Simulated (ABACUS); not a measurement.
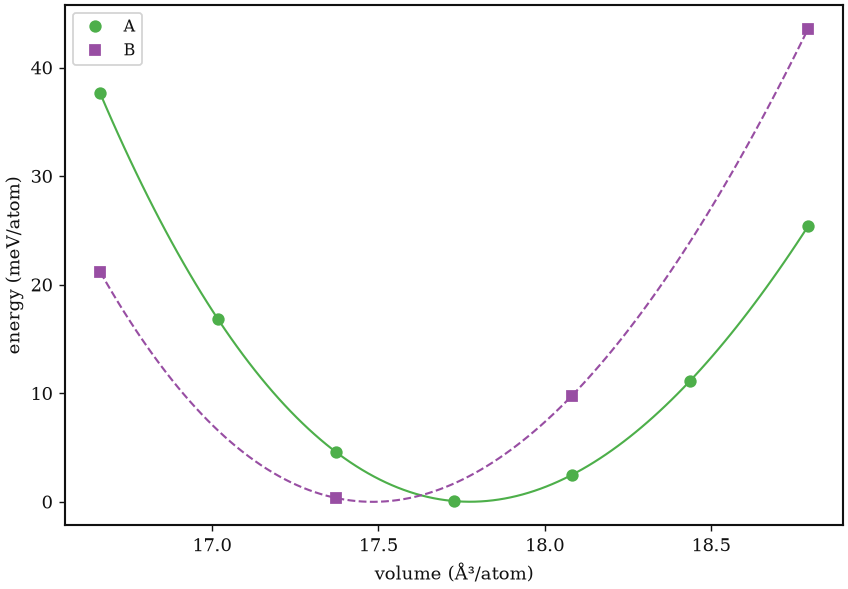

The picture above shows the energy against volume, with one curve for each functional, for MoS₂ (space group R3m). The labels are replaced by letters. In alphabetical order the cases are: LDA; PBEsol.

Computed with ABACUS 3.10.1: DFT in plane waves or numerical atomic orbitals with pseudopotentials, no spin polarisation; energies at scaled volumes of the given cell, shape and fractions fixed, counted from the fit's minimum, third-order Birch-Murnaghan fit. All runs: no spin polarisation.

occupations Fermi–Dirac; smearing width 0.05 eV; wave cutoff 1102 eV; density cutoff 4408 eV.

### Which letter stands for which functional?

A: PBEsol; B: LDA.

Limits of the calculation: shape and atomic fractions are frozen while scaling, which makes layered, chain and framework solids too stiff.

Timing: 13 timed runs behind this (inputs of 3 atoms) took 48 s to 11 min of wall time each (median 94 s), on 4 MPI ranks of Intel Xeon 6975P-C (Granite Rapids). The hosts were shared with other jobs.
